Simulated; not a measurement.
# SrHfO3: what the fields show

Input file:

```
crystal:
  lattice:
    - [4.2317262983, 0.0, 0.0]
    - [0.0, 4.2317262983, 0.0]
    - [0.0, 0.0, 4.2317262983]
  atoms:
    - { symbol: Sr, position: [0.5, 0.5, 0.5] }
    - { symbol: Hf, position: [0.0, 0.0, 0.0] }
    - { symbol: O, position: [0.5, 0.0, 0.0] }
    - { symbol: O, position: [0.0, 0.5, 0.0] }
    - { symbol: O, position: [0.0, 0.0, 0.5] }
basis:
  ecutwfc: 420
kpoints:
  mp_grid: { grid: [6, 6, 6] }
hamiltonian:
  xc: pbe
scf:
  occupations: { method: gaussian, width: 0.02 }
output:
  forces: true
  stress: true
  eigenvalues: true
  write_density: true
  write_potential: true
  elf: true
  volumetric_format: npy
```

Command:

```sh
dft run input.yaml --threads 1 --pin off --max-ram 2560MiB --backend cpu --events-out ev --progress --plain --runs-dir out
```

Below, planes, directions and counts refer to the conventional cell (a = 4.23 Å, b = 4.23 Å, c = 4.23 Å, α = 90.00°, β = 90.00°, γ = 90.00°).

Space group Pm-3m; changed on purpose from its base cell (volume × 1.06); computed pressure about −8 GPa in this cell.

The calculation used DFT PBE, scalar-relativistic, plane waves, PAW.

Core electrons are frozen (PAW), and the valence fields are smoothed inside the atomic spheres.

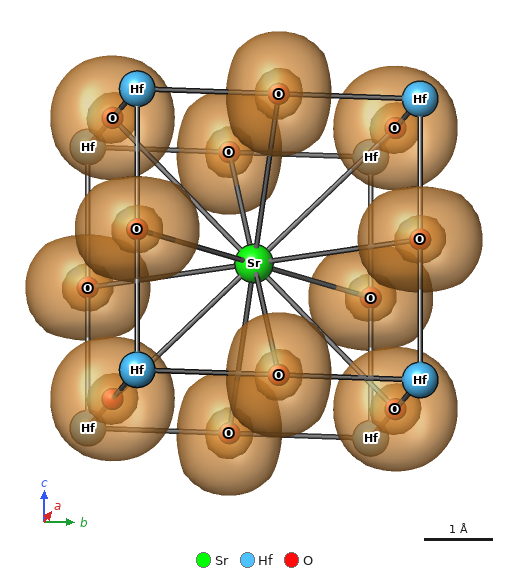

Figure 1. Isosurface of the ELF at 0.7 (orange), seen at an oblique angle. Core shells and regions of very low density are left out. Sticks mark near contacts.

> What do the ELF domains correspond to?

The ELF exceeds this value in three regions wrapped around O (the valence shell of each), counted in one cell of 5 atoms. Any copies at cell faces, edges or corners count once.


Hf–O (2.12 Å): the ELF peaks at about 0.85 in the valence shell of O, 0.6 Å from its nucleus, and drops to about 0.15 between the two atoms (no localised pair shows between them). Sr–O (2.99 Å): the ELF is about 0.05 at the midpoint: a largely ionic contact.

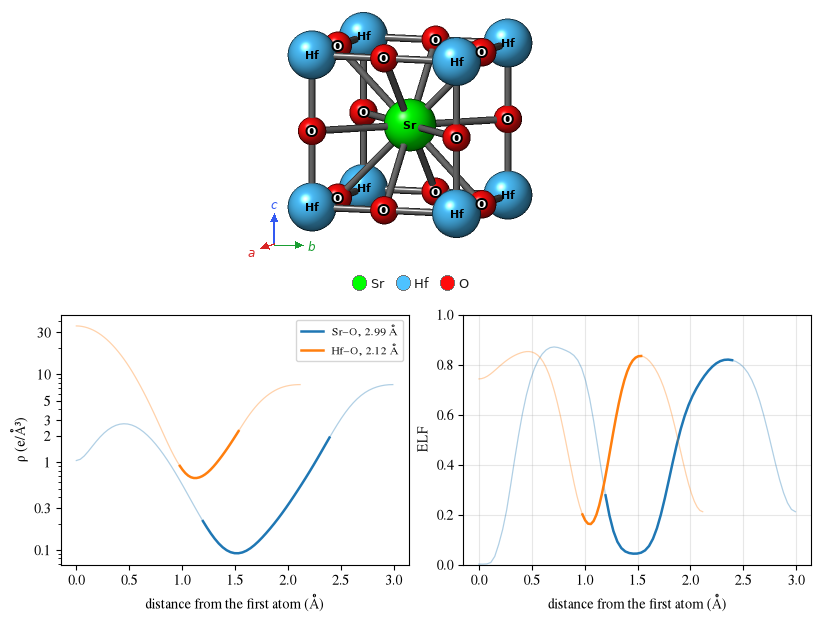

Figure 2. Valence charge density (pseudo) and ELF along straight lines between neighbouring atoms. Thin, pale parts lie inside the atomic spheres. The structure is drawn too.

> Compare the contacts.

Sr–O (2.99 Å): the density is about 0.09 e/Å³ at the midpoint; the ELF is about 0.05 at the midpoint; a closed-shell, largely ionic contact.
Hf–O (2.12 Å): the density is about 0.7 e/Å³ at the midpoint; the ELF peaks at about 0.85 in the valence shell of O, 0.6 Å from its nucleus, and drops to about 0.15 between the two atoms (no shared electron pair shows on this line).

> Metal or insulator at this level of theory?

It is gapped, with a Kohn–Sham gap of 3.7 eV at the computed k-points, an upper bound to the gap of this method.

Run time: the PBE single point behind this (5 atoms in its input) took 7.9 s of wall time on one thread of Arm Neoverse N1. The host was shared, and the program was a development build.
